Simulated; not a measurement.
The structure in question:

```
Al P
1.0
     5.08172    0.00000    0.00000
     0.00000    5.08172    0.00000
     0.00000    0.00000    5.08172
Al P
4 4
Direct
  0.00000 0.00000 0.00000
  0.00000 0.50000 0.50000
  0.50000 0.00000 0.50000
  0.50000 0.50000 0.00000
  0.25000 0.25000 0.25000
  0.25000 0.75000 0.75000
  0.75000 0.25000 0.75000
  0.75000 0.75000 0.25000
```

> What crystal do these data define?

The compound is AlP. The symmetry is that of F-43m (No. 216), on a face-centred cubic lattice. In terms of structure types, this is zinc blende (sphalerite type). The cell comprises 4 formula units: 4 Al, 4 P. The polyhedra are AlP4 tetrahedra; they share corners. The neighbours of Al are four P in a tetrahedral arrangement at 2.20 Å. P is coordinated by four Al in a tetrahedral arrangement at 2.20 Å. The bonds build a three-dimensional framework.

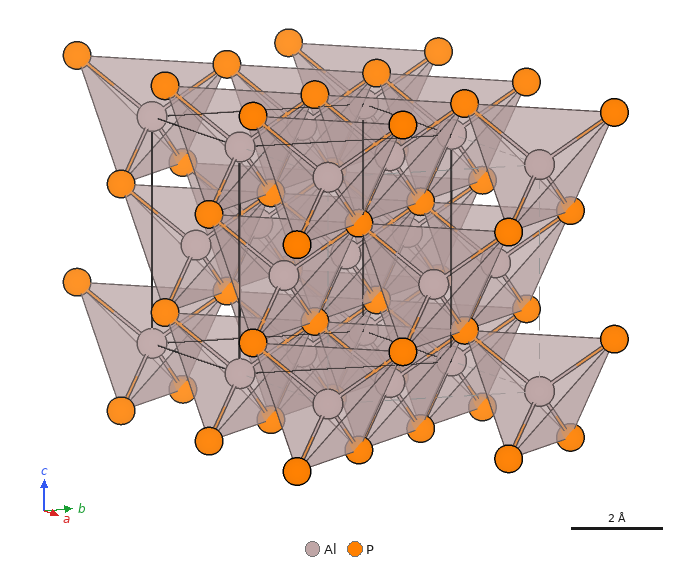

Polyhedral representation of a periodic structure, projected slightly off an axis. The picture spans 2×1×1 cells, one conventional unit cell being drawn with solid lines. Some neighbours outside the box are added. Colours: aluminium light grey, phosphorus orange.

The structure comes from a structure as deposited in the Crystallography Open Database. The cell was then strained or its atoms displaced on purpose. An electronic-structure calculation with the program was run on it.

Timing: the PBEsol phonon run behind this needed 36 s of wall time on one thread of Arm Neoverse V1, with a peak memory of 0.45 GiB. Command: `dft run input.yaml --threads 1 --pin off --max-ram 3072MiB --backend cpu --events-out ev --progress --plain --runs-dir out`. The host was shared, so the time is rough. The program was a development build.
